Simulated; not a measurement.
Read the following structure.

```
CELL_PARAMETERS angstrom
2.85492 0.00000 0.00000
0.00000 2.85492 0.00000
0.00000 0.00000 7.60762
ATOMIC_POSITIONS crystal
Al 0.00000 0.00000 0.50000
Al 0.50000 0.50000 0.24494
Al 0.50000 0.50000 0.75506
Cu 0.00000 0.00000 0.00000
```

Q: Before looking at a picture, describe the arrangement of atoms.

A: The stoichiometry is Al$_{3}$Cu. It is primitive tetragonal, space group P4/mmm (No. 123). The cell comprises 1 formula unit: 3 Al, 1 Cu. Around each Cu lie eight Al and four Cu in a cuboctahedral arrangement (2.75 Å to Al, 2.85 Å to Cu). Al takes two kinds of site: 1b with twelve Al in a cuboctahedral arrangement at 2.80 to 2.85 Å; 2h with eight Al and four Cu in a cuboctahedral arrangement (2.80 to 2.85 Å to Al, 2.75 Å to Cu). The bonds build a three-dimensional framework.

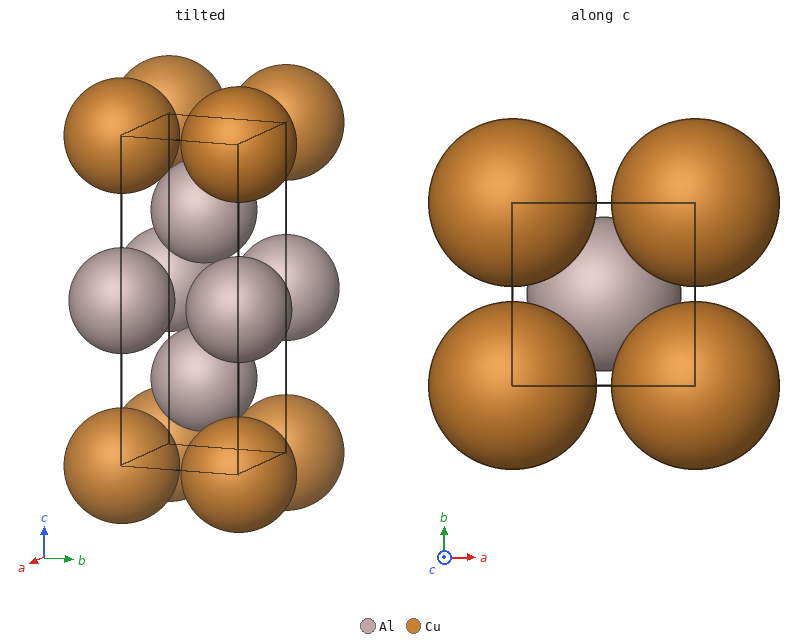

The structure above is drawn in space-filling style and viewed slightly off an axis and along the c axis. Lines trace the edges of the conventional unit cell.

The structure comes from a structure listed in the Materials Project. The cell was then strained or its atoms displaced on purpose. It went into a calculation with the program.

At this level of theory the cell isn't at rest (force components up to 0.8 eV/Å), so its distances can differ from those at equilibrium, the more so the softer the solid.

Cost: the PBE single point behind this (4 atoms in its input) took 5 s on one thread (processor not recorded). The program was a development build.
